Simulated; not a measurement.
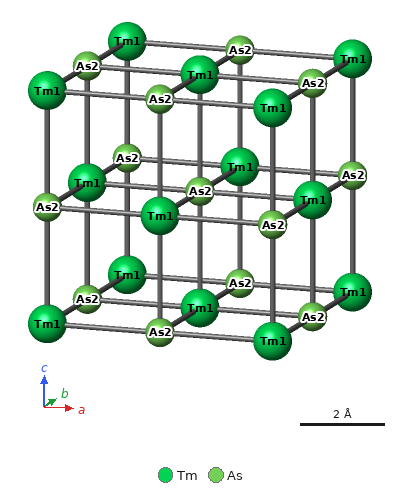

*The structure as given in the input (ball-and-stick view of the cell 4 times as large as that of the calculation, set on its symmetry axes, seen slightly off an axis; atoms are numbered from 1 in the order of the input).*

**Single-point calculation, with input and output: TmAs (part 1 of 2)**

TmAs (Fm-3m, 2 atoms in the cell), computed with DFT, PBE, all-electron LAPW, scalar-relativistic, spin-polarised.

The structure derives from an entry of the Crystallography Open Database. It belongs to a series of runs on one base structure; here: collinear moments without spin-orbit coupling, LAPW. Figures and captions count atoms from 1; the log counts them from 0 in places.

Log:
```
Warning: where this run starts from atoms, the 4f shell of Tm (site 0, from 0) starts with a moment of 2.00 μB, by Hund's first rule and in the place of the 1.60 μB that the deck gives it, the electrons of either spin spread evenly over its orbitals. The first iterations hold it so, then one of them chooses the order of the orbitals in the run's own bands; that SCF has its whole band count from the start. To start from spheres of the given moment, with no order chosen, type scf.initial_density.shell_occupations: []
settings of this run that can trade accuracy for cost: output.eigenvalues: false. Do not mix this run's numbers with those of runs without the same settings; the input reference describes each key
LAPW: plane waves up to 8.589 Å⁻¹, error target 2.5e-4 eV per atom; small_component_spin mean_spin; As in spheres of 1.349 Å, 23 of its electrons in bands, Dirac shells []; Tm in spheres of 1.507 Å, 39 of its electrons in bands, Dirac shells [] (how accurate: hamiltonian.pseudopotentials.lapw.basis_error, Limitations)
Engine: dft, x86_64-unknown-linux-gnu
Pseudopotentials: kind: all_electron
Pseudopotential: Tm, LAPW, valence charge 39, lapw/all_electron/scalar/gaussian/Tm, Koelling and Harmon's equation, gaussian nucleus
Pseudopotential: As, LAPW, valence charge 23, lapw/all_electron/scalar/gaussian/As, Koelling and Harmon's equation, gaussian nucleus
Functional definition: PBE
  parameter kappa = 0.804
  parameter beta = 0.06672455060314922
  exchange = pbe_x(kappa = kappa, mu = beta*pi^2/3)
  correlation = pbe_c(beta = beta)
Crystal: 2 atoms, lattice volume = 46.567 Å³
Basis set: ecut = 281.05963732958605 eV, 531 PW (Γ), exchange–correlation at level 2
Bands: 39, of which v1, the nominal top of the filled ones, is band 31 counted from 1 (30 counted from 0)
Symmetry: 48 space group operations
Space group: Fm-3m (ITA 225), of the structure as read, at distance tolerance 3.6e-5 Å
Magnetic group: BNS 225.116 (UNI 1618), of the structure as read, at distance tolerance 3.6e-5 Å
k-points: 29 of 512
Non-local potential: Tm, projectors of the file, none
Non-local potential: As, projectors of the file, none
Initial density: superposition of atomic densities (chi_scale 0.1, normalization cell, long waves kept (reshape's long-wave potential 0.00 eV rms))
Initial wavefunctions: plane waves of lowest kinetic energy (no species holds an atomic orbital)
Functional: x = pbe(κ = 0.804, μ = 0.2195149727645171), c = pbe(β = 0.06672455060314922)
iter 1 solved again at ethr=2.58e-3 eV; its pass at ethr=1.00e-1 eV (dr2=1.60e0 eV) is discarded
SCF iter   1: F=—  HF=-430678.770304 eV  |F-HF|=—  |Δ(HF+E_count)|=         —  Δρ=1.54e-2 (↑1.54e-2 ↓1.08e-2)  dr2=5.66e-1  dr2_m=7.98e-3  M=1.858 μB ∫|m|=1.858 μB  β_m=0.30  ethr=2.58e-3  ⟨swp⟩=2.0  Hψ=13697  notcnv=0
preconditioner: auto → Kerker (q_TF=auto, 2.862 Å⁻¹)  [metal: Δε(μ)=0.036 eV  Ē_g=13.203 eV  σ=0.050 eV  W_gap=0.18  n_scr=14 (ndim 8)  ℏωp=27.7 eV  f_vac=0.006  D(μ)=3.23/eV (n_scr^D=26)]
spin=Collinear: Kerker preconditioning applied to the charge; magnetization (m = ρ↑ − ρ↓) channel mixes plain (no charge-response kernel on spin).
SCF iter   2: F=—  HF=-430678.142742 eV  |F-HF|=—  |Δ(HF+E_count)|=   6.28e-1  Δρ=1.29e-2 (↑1.29e-2 ↓9.23e-3)  dr2=4.29e-1  dr2_m=4.17e-3  M=1.858 μB ∫|m|=1.858 μB  β_m=0.62  ethr=9.14e-4  ⟨swp⟩=2.0  Hψ=6696  notcnv=0
SCF iter   3: F=—  HF=-430680.377367 eV  |F-HF|=—  |Δ(HF+E_count)|=    2.23e0  Δρ=5.02e-3 (↑4.02e-3 ↓5.02e-3)  dr2=3.09e-2  dr2_m=3.74e-3  M=1.714 μB ∫|m|=1.714 μB  β_m=0.46  ethr=6.91e-4  ⟨swp⟩=2.0  Hψ=6844  notcnv=0
SCF iter   4: F=—  HF=-430678.143599 eV  |F-HF|=—  |Δ(HF+E_count)|=    2.23e0  Δρ=2.60e-3 (↑2.26e-3 ↓2.60e-3)  dr2=1.13e-2  dr2_m=7.59e-4  M=1.719 μB ∫|m|=1.720 μB  β_m=0.36  ethr=4.98e-5  ⟨swp⟩=3.0  Hψ=7245  notcnv=0
SCF iter   5: F=—  HF=-430677.819600 eV  |F-HF|=—  |Δ(HF+E_count)|=   3.24e-1  Δρ=1.56e-3 (↑1.01e-3 ↓1.56e-3)  dr2=2.44e-3  dr2_m=2.98e-4  M=1.654 μB ∫|m|=1.655 μB  β_m=0.68  ethr=1.82e-5  ⟨swp⟩=2.0  Hψ=6916  notcnv=0
SCF iter   6: F=—  HF=-430677.727810 eV  |F-HF|=—  |Δ(HF+E_count)|=         —  Δρ=1.34e-3 (↑1.34e-3 ↓1.03e-3)  dr2=3.19e-3  dr2_m=2.06e-4  M=1.592 μB ∫|m|=1.595 μB  β_m=0.68  ethr=3.94e-6  ⟨swp⟩=3.0  Hψ=7255  notcnv=0
Mixer restart at iter 6: flushing history
SCF iter   7: F=—  HF=-430677.797119 eV  |F-HF|=—  |Δ(HF+E_count)|=         —  Δρ=1.17e-3 (↑4.57e-4 ↓1.17e-3)  dr2=7.92e-4  dr2_m=2.08e-4  M=1.624 μB ∫|m|=1.625 μB  β_m=0.68  ethr=3.94e-6  ⟨swp⟩=2.7  Hψ=6749  notcnv=0
Mixer restart at iter 7: flushing history
SCF iter   8: F=—  HF=-430677.833718 eV  |F-HF|=—  |Δ(HF+E_count)|=         —  Δρ=1.39e-3 (↑1.10e-3 ↓1.39e-3)  dr2=5.37e-3  dr2_m=7.39e-5  M=1.587 μB ∫|m|=1.588 μB  β_m=0.68  ethr=1.28e-6  ⟨swp⟩=3.0  Hψ=7326  notcnv=0
Mixer restart at iter 8: flushing history
the basis was enlarged: its passes take 4.6 MiB over the memory plan, 4 of 4 planned eigensolver slots
SCF iter   9: F=—  HF=-430677.883982 eV  |F-HF|=—  |Δ(HF+E_count)|=   5.03e-2  Δρ=1.67e-3 (↑9.42e-4 ↓1.67e-3)  dr2=5.40e-3  dr2_m=1.18e-4  M=1.623 μB ∫|m|=1.625 μB  β_m=0.41  ethr=1.28e-6  ⟨swp⟩=3.1  Hψ=7845  notcnv=0  recentre
SCF iter  10: F=—  HF=-430677.826835 eV  |F-HF|=—  |Δ(HF+E_count)|=   5.71e-2  Δρ=4.17e-4 (↑3.93e-4 ↓4.17e-4)  dr2=5.58e-4  dr2_m=1.05e-5  M=1.597 μB ∫|m|=1.599 μB  β_m=0.28  ethr=1.28e-6  ⟨swp⟩=3.0  Hψ=7390  notcnv=0
SCF iter  11: F=—  HF=-430677.831002 eV  |F-HF|=—  |Δ(HF+E_count)|=   4.17e-3  Δρ=2.16e-4 (↑2.16e-4 ↓2.06e-4)  dr2=1.27e-4  dr2_m=4.75e-6  M=1.599 μB ∫|m|=1.601 μB  β_m=0.26  ethr=9.00e-7  ⟨swp⟩=2.1  Hψ=6709  notcnv=0
SCF iter  12: F=—  HF=-430677.835346 eV  |F-HF|=—  |Δ(HF+E_count)|=   4.34e-3  Δρ=1.42e-4 (↑1.37e-4 ↓1.42e-4)  dr2=5.64e-5  dr2_m=1.87e-6  M=1.598 μB ∫|m|=1.600 μB  β_m=0.54  ethr=2.04e-7  ⟨swp⟩=2.1  Hψ=6717  notcnv=0
iter 13 solved again at ethr=3.58e-10 eV; its pass at ethr=9.09e-8 eV (dr2=2.22e-7 eV) is discarded
SCF iter  13: F=—  HF=-430677.836545 eV  |F-HF|=—  |Δ(HF+E_count)|=   1.20e-3  Δρ=2.84e-5 (↑2.15e-5 ↓2.84e-5)  dr2=2.24e-7  dr2_m=1.66e-7  M=1.597 μB ∫|m|=1.599 μB  β_m=0.56  ethr=3.58e-10  ⟨swp⟩=2.8  Hψ=11505  notcnv=0
SCF iter  14: F=—  HF=-430677.836882 eV  |F-HF|=—  |Δ(HF+E_count)|=   3.37e-4  Δρ=1.91e-5 (↑1.53e-5 ↓1.91e-5)  dr2=6.04e-7  dr2_m=1.49e-8  M=1.597 μB ∫|m|=1.599 μB  β_m=0.78  ethr=3.58e-10  ⟨swp⟩=3.1  Hψ=7536  notcnv=0
SCF iter  15: F=—  HF=-430677.836896 eV  |F-HF|=—  |Δ(HF+E_count)|=   1.41e-5  Δρ=1.69e-5 (↑1.19e-5 ↓1.69e-5)  dr2=2.99e-7  dr2_m=3.75e-8  M=1.598 μB ∫|m|=1.600 μB  β_m=0.89  ethr=3.58e-10  ⟨swp⟩=3.0  Hψ=7285  notcnv=0
SCF iter  16: F=—  HF=-430677.836899 eV  |F-HF|=—  |Δ(HF+E_count)|=   2.91e-6  Δρ=1.52e-5 (↑8.50e-6 ↓1.52e-5)  dr2=3.01e-7  dr2_m=2.66e-8  M=1.598 μB ∫|m|=1.600 μB  β_m=0.94  ethr=3.58e-10  ⟨swp⟩=3.0  Hψ=7213  notcnv=0
SCF iter  17: F=—  HF=-430677.836903 eV  |F-HF|=—  |Δ(HF+E_count)|=   4.69e-6  Δρ=2.71e-6 (↑1.30e-6 ↓2.71e-6)  dr2=1.17e-8  dr2_m=6.47e-10  M=1.599 μB ∫|m|=1.601 μB  β_m=0.91  ethr=3.58e-10  ⟨swp⟩=3.0  Hψ=7205  notcnv=0
SCF iter  18: F=—  HF=-430677.836904 eV  |F-HF|=—  |Δ(HF+E_count)|=   3.47e-7  Δρ=1.26e-6 (↑6.68e-7 ↓1.26e-6)  dr2=3.64e-9  dr2_m=6.97e-11  M=1.599 μB ∫|m|=1.601 μB  β_m=0.92  ethr=1.88e-11  ⟨swp⟩=2.4  Hψ=6742  notcnv=0
SCF iter  19: F=—  HF=-430677.836904 eV  |F-HF|=—  |Δ(HF+E_count)|=   1.14e-8  Δρ=6.13e-7 (↑4.48e-7 ↓6.13e-7)  dr2=1.18e-9  dr2_m=6.19e-12  M=1.599 μB ∫|m|=1.601 μB  β_m=0.96  ethr=8.09e-12 (applied; sched 5.88e-12)  ⟨swp⟩=2.0  Hψ=6710  notcnv=0
SCF iter  20: F=—  HF=-430677.836904 eV  |F-HF|=—  |Δ(HF+E_count)|=  4.07e-10  Δρ=5.92e-7 (↑2.76e-7 ↓5.92e-7)  dr2=7.31e-10  dr2_m=1.65e-11  M=1.599 μB ∫|m|=1.601 μB  β_m=0.67  ethr=8.09e-12 (applied; sched 1.91e-12)  ⟨swp⟩=2.0  Hψ=6710  notcnv=0  recentre
SCF iter  21: F=—  HF=-430677.836904 eV  |F-HF|=—  |Δ(HF+E_count)|=  7.57e-10  Δρ=9.43e-8 (↑8.55e-8 ↓9.43e-8)  dr2=1.51e-11  dr2_m=1.98e-13  M=1.599 μB ∫|m|=1.601 μB  β_m=0.75  ethr=8.09e-12 (applied; sched 1.18e-12)  ⟨swp⟩=2.0  Hψ=6710  notcnv=0
SCF iter  22: F=-430677.836904 eV  HF=-430677.836904 eV  |F-HF|=5.24e-10  |Δ(HF+E_count)|=  1.16e-10  Δρ=2.28e-7 (↑1.00e-7 ↓2.28e-7)  dr2=5.71e-11  dr2_m=6.85e-12  M=1.599 μB ∫|m|=1.601 μB  ethr=8.09e-12 (applied; sched 1.00e-12)  ⟨swp⟩=2.0  Hψ=6710  notcnv=0
SCF 1 converged in 22 iterations: F = -430677.836904 eV  dr2 = 5.71e-11
Symmetry: 12 space group operations
k-points: 65 of 512
iter 1 solved again at ethr=2.58e-3 eV; its pass at ethr=1.00e-1 eV (dr2=1.60e0 eV) is discarded
```

Time and hardware: the run behind this (2 atoms in its input) took 55 s of wall time on 4 threads of AMD EPYC 7B13 (Zen 3), with a peak memory of 0.83 GiB. Launch command: `dft run input.yaml --threads 4 --pin off --max-ram 8192MiB --backend cpu --events-out ev --progress --plain --runs-dir out`. The host was shared with other jobs. The program was a development build.
